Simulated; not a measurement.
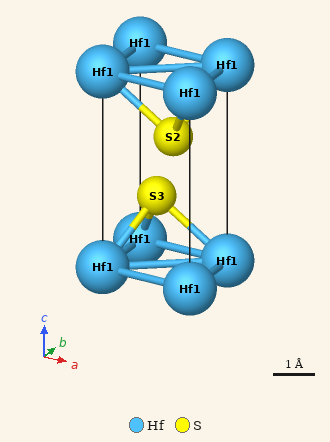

*The structure as given in the input (ball-and-stick view of the cell of the calculation, seen slightly off an axis; atoms are numbered from 1 in the order of the input).*

Run report: HfS₂, single-point calculation

HfS₂ (P-3m1, 3 atoms in the cell), computed with DFT, PBE, dispersion d3bj, paw_fr, spin-orbit coupling.

The structure derives from a Materials Project entry. Figures and captions count atoms from 1; the log counts them from 0 in places.

Input file
```yaml
crystal:
  lattice:
    - [3.195857509, 0.0, 0.0]
    - [-1.5979287545, 2.7676937896, 0.0]
    - [0.0, 0.0, 5.0171846185]
  atoms:
    - { symbol: Hf, position: [0.0, 0.0, 0.0] }
    - { symbol: S, position: [0.6666666667, 0.3333333333, 0.6932922071] }
    - { symbol: S, position: [0.3333333333, 0.6666666667, 0.3067077929] }
basis:
  ecutwfc: 420
kpoints:
  mp_grid: { grid: [12, 12, 6] }
hamiltonian:
  xc: pbe
  dispersion: d3bj
  pseudopotentials: { kind: paw_fr }
scf:
  occupations: { method: tetrahedron }
  convergence: { dr2_threshold: 1.0e-08 }
output:
  forces: true
  eigenvalues: true
  stress: true
magnetization:
  noncollinear: true
  spin_orbit: true
```

Run on 1 thread of Intel Xeon @ 2.90GHz (Ice Lake), 32 GiB of memory available, shared host.

Command:
```bash
dft run input.yaml --threads 1 --pin off --max-ram 3072MiB --backend cpu --events-out ev --progress --plain --runs-dir out
```

Log
```
Warning: output.forces, output.stress, relax.cell or npt_langevin: where a Kohn–Sham band that disperses or a degenerate level is filled in part under the method tetrahedron, the forces or the stress that this run publishes need not agree with its energy (scf.occupations.method in the input reference, under Limitations); prefer a smearing scheme for the forces or the stress
Warning: output.stress: scf.convergence.dr2_threshold = 1e-8 eV is looser than the 3e-10 eV advised for a printed stress (1e-10 eV for each atom of the cell: 3). What an SCF threshold leaves in a stress goes as its square root, and in the free energy as the threshold itself, and one threshold admits the most on a small cell: of the crystals measured, under no hybrid functional and no lock of the moments, on runs that ended without the residual-converged pass, on stresses that held no estimate of that error, the worst erred by over 100 MPa in a component at 1e-7 eV an atom and by under 5 at 1e-10. Set scf.convergence.dr2_threshold to 3e-10 eV or tighter. The threshold is an SCF's pass mark: one that does not reach it within its budget of iterations ends unconverged, or closes short of it on a stop that the run arms, and scf.convergence.dr2_threshold's page says what that costs each kind of run
Engine: dft, x86_64-unknown-linux-gnu
Pseudopotentials: kind: paw_fr
Pseudopotential: Hf, paw_fr, valence charge 26, recommended cutoff 420 eV (normal), Hf.paw#standard-fr
Pseudopotential: S, paw_fr, valence charge 6, recommended cutoff 420 eV (normal), S.paw#standard-fr
Functional definition: PBE
  parameter kappa = 0.804
  parameter beta = 0.06672455060314922
  exchange = pbe_x(kappa = kappa, mu = beta*pi^2/3)
  correlation = pbe_c(beta = beta)
non-collinear run that drives no moment, with spin-orbit: no starting moment large enough to seed its density (crystal.atoms[].spin), no starting occupations that ask for one, no magnetisation constraint and no magnetic field, so the semilocal B_xc is pinned to zero
Crystal: 3 atoms, lattice volume = 44.378 Å³
Basis set: ecut = 420 eV, 881 PW (Γ), exchange–correlation on 48×48×72 points (8 copies of the dense FFT grid, shifted against one another)
Bands: 46, of which v1, the nominal top of the filled ones, is band 38 counted from 1 (37 counted from 0)
Symmetry: 12 space group operations + 12 with time reversal
Magnetic group: BNS 164.86 (UNI 1316), of the structure as read, at distance tolerance 3.5e-5 Å
k-points: 100 of 864
Projection manifold: j_resolved (fully-relativistic pseudo-atomic orbitals)
Non-local potential: Hf, projectors of the file, l = 0: 3, l = 1: 4, l = 2: 4, l = 3: 6
Non-local potential: S, projectors of the file, l = 0: 2, l = 1: 4, l = 2: 4
PAW form: soft (Blöchl's): semilocal exchange-correlation on the pseudo side does not see the compensation charge
PAW one-centre angular grid: Hf, 590 points (default); XC on 64 Gauss nodes
PAW one-centre angular grid: S, 110 points (default); XC on 64 Gauss nodes
Initial density: superposition of atomic densities (chi_scale 0.1, normalization cell, long waves kept (reshape's long-wave potential 0.03 eV rms))
Initial wavefunctions: pseudopotential atomic-orbital guess
Functional: x = pbe(κ = 0.804, μ = 0.2195149727645171), c = pbe(β = 0.06672455060314922)
SCF iter   1: F=—  HF=-17552.599603 eV  |F-HF|=—  |Δ(HF+E_count)|=         —  Δρ=1.17e-1  dr2=2.41e1  dr2_m=0.00e0 (ungated)  ethr=3.10e-3  |M|=0.00e0 ∫|m|=0.00e0 μB  |m|>n=0.0e0 m-floor=0.0e0 τ_xc=0.0e0  β_m=0.30  ⟨swp⟩=6.4  Hψ=10100  notcnv=0  defer=2
preconditioner: auto → Kerker (q_TF=auto, 2.659 Å⁻¹)  [metal: no gap  n_scr=22 (ndim 8)  ℏωp=32.5 eV  f_vac=0.000]
spin=Noncollinear: Kerker preconditioning applied to the charge; magnetization (m_x, m_y, m_z) channels mix plain (no charge-response kernel on spin).
SCF iter   2: F=—  HF=-17550.256153 eV  |F-HF|=—  |Δ(HF+E_count)|=    2.34e0  Δρ=7.46e-2  dr2=1.06e1  dr2_m=0.00e0 (ungated)  ethr=3.10e-3  |M|=0.00e0 ∫|m|=0.00e0 μB  |m|>n=0.0e0 m-floor=0.0e0 τ_xc=0.0e0  β_m=0.53  ⟨swp⟩=4.0  Hψ=4829  notcnv=0  defer=238
SCF iter   3: F=—  HF=-17548.313047 eV  |F-HF|=—  |Δ(HF+E_count)|=    1.94e0  Δρ=2.52e-2  dr2=1.04e0  dr2_m=0.00e0 (ungated)  ethr=3.10e-3  |M|=0.00e0 ∫|m|=0.00e0 μB  |m|>n=0.0e0 m-floor=0.0e0 τ_xc=0.0e0  β_m=0.51  ⟨swp⟩=3.8  Hψ=4733  notcnv=0  defer=234
SCF iter   4: F=—  HF=-17548.077880 eV  |F-HF|=—  |Δ(HF+E_count)|=   2.35e-1  Δρ=1.49e-2  dr2=1.68e-1  dr2_m=0.00e0 (ungated)  ethr=2.75e-3  |M|=0.00e0 ∫|m|=0.00e0 μB  |m|>n=0.0e0 m-floor=0.0e0 τ_xc=0.0e0  β_m=0.66  ⟨swp⟩=3.1  Hψ=4381  notcnv=0  defer=252
SCF iter   5: F=—  HF=-17548.051715 eV  |F-HF|=—  |Δ(HF+E_count)|=   2.62e-2  Δρ=6.06e-3  dr2=1.62e-2  dr2_m=0.00e0 (ungated)  ethr=4.41e-4  |M|=0.00e0 ∫|m|=0.00e0 μB  |m|>n=0.0e0 m-floor=0.0e0 τ_xc=0.0e0  β_m=0.83  ⟨swp⟩=2.6  Hψ=4216  notcnv=0  defer=256
SCF iter   6: F=—  HF=-17548.050030 eV  |F-HF|=—  |Δ(HF+E_count)|=   1.69e-3  Δρ=1.24e-3  dr2=1.03e-3  dr2_m=0.00e0 (ungated)  ethr=4.26e-5  |M|=0.00e0 ∫|m|=0.00e0 μB  |m|>n=0.0e0 m-floor=0.0e0 τ_xc=0.0e0  β_m=0.92  ⟨swp⟩=2.4  Hψ=4015  notcnv=0  defer=256
SCF iter   7: F=—  HF=-17548.050669 eV  |F-HF|=—  |Δ(HF+E_count)|=   6.39e-4  Δρ=5.06e-4  dr2=1.86e-4  dr2_m=0.00e0 (ungated)  ethr=2.72e-6  |M|=0.00e0 ∫|m|=0.00e0 μB  |m|>n=0.0e0 m-floor=0.0e0 τ_xc=0.0e0  β_m=0.96  ⟨swp⟩=2.1  Hψ=4384  notcnv=0  defer=260
SCF iter   8: F=—  HF=-17548.050630 eV  |F-HF|=—  |Δ(HF+E_count)|=   3.95e-5  Δρ=1.31e-4  dr2=7.82e-6  dr2_m=0.00e0 (ungated)  ethr=4.90e-7  |M|=0.00e0 ∫|m|=0.00e0 μB  |m|>n=0.0e0 m-floor=0.0e0 τ_xc=0.0e0  β_m=0.98  ⟨swp⟩=2.5  Hψ=3950  notcnv=0  defer=260
SCF iter   9: F=—  HF=-17548.050629 eV  |F-HF|=—  |Δ(HF+E_count)|=   3.46e-7  Δρ=4.89e-5  dr2=1.34e-6  dr2_m=0.00e0 (ungated)  ethr=2.06e-8  |M|=0.00e0 ∫|m|=0.00e0 μB  |m|>n=0.0e0 m-floor=0.0e0 τ_xc=0.0e0  β_m=0.99  ⟨swp⟩=2.3  Hψ=4481  notcnv=0  defer=260
SCF iter  10: F=—  HF=-17548.050626 eV  |F-HF|=—  |Δ(HF+E_count)|=   2.94e-6  Δρ=9.96e-6  dr2=4.86e-8  dr2_m=0.00e0 (ungated)  ethr=3.52e-9  |M|=0.00e0 ∫|m|=0.00e0 μB  |m|>n=0.0e0 m-floor=0.0e0 τ_xc=0.0e0  β_m=0.99  ⟨swp⟩=2.6  Hψ=4051  notcnv=0  defer=260
SCF iter  11: F=-17548.050626 eV  HF=-17548.050626 eV  |F-HF|=5.09e-10  |Δ(HF+E_count)|=   4.07e-7  Δρ=2.35e-6  dr2=2.46e-9  dr2_m=0.00e0 (ungated)  ethr=2.63e-11  |M|=0.00e0 ∫|m|=0.00e0 μB  |m|>n=0.0e0 m-floor=0.0e0 τ_xc=0.0e0  ⟨swp⟩=9.0  Hψ=10570  notcnv=0
SCF 1 converged in 11 iterations: F = -17548.050626 eV  dr2 = 2.46e-9
  greatest PAW one-centre occupation: 0.998 electrons in one spin orbital (limit 2), on the Hf atom at site 0 (counted from 0), in its partial waves of l = 0
```

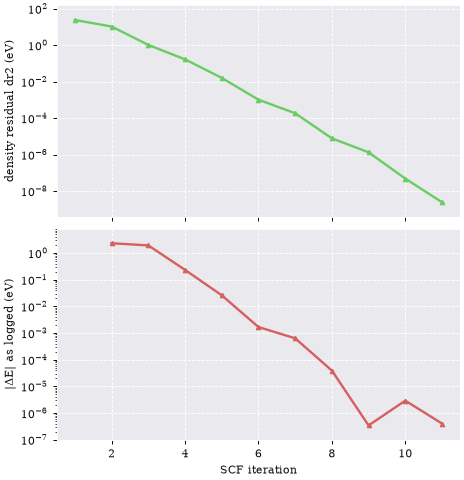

*Convergence of the self-consistent field: density residual dr2 and size of the energy change against the SCF iteration.*

The residual falls at every step.

```
SCF converged after 11 iterations
Stability not checked: this state was not tested for a lower state beside it, because cold or Methfessel-Paxton smearing, or corrected tetrahedra, fill the levels in a way that the test cannot read (fill_not_monotonic; see scf.lower_state_search)
Magnetization: |M| = 0.0000 μB,  M = (+0.0000, +0.0000, +0.0000) μB
Absolute magnetization: 0.0000 μB (∫|m|)
  site 0: m = (+0.0000, +0.0000, +0.0000) μB, |m| = 0.0000 μB  (R = 0.99 Å)
  site 1: m = (+0.0000, +0.0000, +0.0000) μB, |m| = 0.0000 μB  (R = 0.99 Å)
  site 2: m = (+0.0000, +0.0000, +0.0000) μB, |m| = 0.0000 μB  (R = 0.99 Å)
Free energy (F): -17548.050626 eV
Harris-Foulkes:  -17548.050626 eV  (|F-HF|=5.09e-10)
Internal energy: -17548.050626 eV  (E = F + TS)
E sigma→0 (E₀):  -17548.050626 eV
Fermi energy:    16.940927 eV
--- Per-component energies (eV) ---
  E_band       = 84.655229
  E_kinetic    = 658.672420
  E_local      = -6603.458096  (includes V_loc(G=0)·N_el)
  E_nonlocal   = -1185.902034
  E_hartree    = 3130.181808
  E_xc         = -502.175264
  E_vxc        = -452.144128  (∫ρ·V_xc dr)
  E_paw        = -8149.890770  (= ΣΔE_a)
  E_vpaw       = 1407.120355  (= ΣTr[D̂ρ^β])
  E_aug_tail   = 0.000002  (compensation charges beyond the density's cutoff)
  E_ewald      = -4893.946547
  E_disp       = -1.532145  (pairwise vdW)
  E_smearing   = 0.000000  (= −TS)
  E_closure    = -0.000000  (closes the sum)
  Σ components = -17548.050626   (vs F -17548.050626, Δ=0.00e0)
--- Forces (eV/Å), atoms counted from 1 ---
  atom   1  Hf    -0.00000000     0.00000000     0.00000000
  atom   2  S      0.00000000     0.00000000    -0.03107854
  atom   3  S     -0.00000000    -0.00000000     0.03107854
  max |Σ_I F_I| component: 9.25e-18 eV/Å
--- Stress (GPa, compression-positive) ---
       39.030280       0.000000       0.000000
        0.000000      39.030280       0.000000
        0.000000       0.000000      39.659932
  P = ⅓ Tr σ = 39.2402 GPa (392.402 kbar)
--- Band table (eV; the first three rows and the last of 100) ---
  k-point 0: bands = ["-44.2920", "-44.2920", "-18.6468", "-18.6468", "-11.1786", "-11.1786", "-10.8050", "-10.8050", "0.8401", "0.8401", "4.6229", "4.6229", "4.8485", "4.8485", "4.8619", "4.8619", "5.1958", "5.1958", "6.5702", "6.5702", "6.5975", "6.5975", "6.6029", "6.6029", "6.6663", "6.6663", "9.1909", "9.1909", "13.7987", "13.7987", "13.8329", "13.8329", "17.1924", "17.1924", "17.3504", "17.3504", "18.0543", "18.0543", "18.1462", "18.1462", "19.0343", "19.0343", "19.1056", "19.1056", "21.0131", "21.0131"]
  k-point 1: bands = ["-44.2920", "-44.2920", "-18.6470", "-18.6470", "-11.1817", "-11.1817", "-10.8049", "-10.8049", "1.0132", "1.0132", "4.3783", "4.3783", "4.8484", "4.8484", "4.8609", "4.8609", "4.9663", "4.9663", "6.5608", "6.5608", "6.5975", "6.5975", "6.6030", "6.6030", "6.6214", "6.6214", "9.8558", "9.8558", "13.8767", "13.8767", "13.9127", "13.9127", "16.5481", "16.5481", "16.8965", "16.8965", "17.0114", "17.0114", "18.9121", "18.9121", "18.9447", "18.9447", "19.1713", "19.1713", "21.5618", "21.5618"]
  k-point 2: bands = ["-44.2920", "-44.2920", "-18.6475", "-18.6475", "-11.1879", "-11.1879", "-10.8048", "-10.8048", "1.4952", "1.4952", "3.5305", "3.5305", "4.8482", "4.8482", "4.8494", "4.8494", "4.8713", "4.8713", "6.5413", "6.5413", "6.5971", "6.5971", "6.5991", "6.5991", "6.6031", "6.6031", "11.2878", "11.2878", "14.0639", "14.0639", "14.1054", "14.1054", "14.7891", "14.7891", "16.3274", "16.3274", "16.4312", "16.4312", "18.7729", "18.7729", "18.8047", "18.8047", "19.4519", "19.4519", "22.7212", "22.7212"]
  k-point 99: bands = ["-44.2443", "-44.2443", "-18.8075", "-18.8075", "-11.4404", "-11.4404", "-11.2157", "-11.2157", "4.0092", "4.0092", "4.0745", "4.0745", "4.8534", "4.8534", "4.8855", "4.8855", "4.9553", "4.9553", "6.5753", "6.5753", "6.6096", "6.6096", "6.6112", "6.6112", "6.6428", "6.6428", "10.8797", "10.8797", "11.2334", "11.2334", "11.9993", "11.9993", "12.6507", "12.6507", "14.4488", "14.4488", "14.4709", "14.4709", "19.4156", "19.4156", "19.5578", "19.5578", "20.9043", "20.9043", "25.4737", "25.4737"]
```

Results in brief

| quantity | value |
| --- | --- |
| outcome | converged |
| space group (tolerance 0.01 Å) | P-3m1 (164) |
| electrons treated | 38 |
| free energy | −17548.0506 eV |
| Fermi energy | 16.941 eV |
| gap on the k-point mesh | none (metallic) |
| net moment of the cell | 0.00 μB |
| integrated absolute moment | 0.00 μB |
| pressure | 39.24 GPa |
| largest force (length of the vector) | 0.031 eV/Å |
| wall time | 28 s |
| peak memory | 0.67 GiB |

Remarks

Settings chosen away from the usual ones: scf.convergence.dr2_threshold set to 1e-08; hamiltonian.pseudopotentials set to {"kind": "paw_fr"}; magnetization set to {"noncollinear": true, "spin_orbit": true}; scf.occupations.method set to tetrahedron (from fixed). Warnings of the run: the SCF threshold is looser than advised for the printed stress; forces and stress from tetrahedron occupations may miss the slope of the energy. The cell is under a pressure of 39 GPa at this level, so it is not at its equilibrium volume.
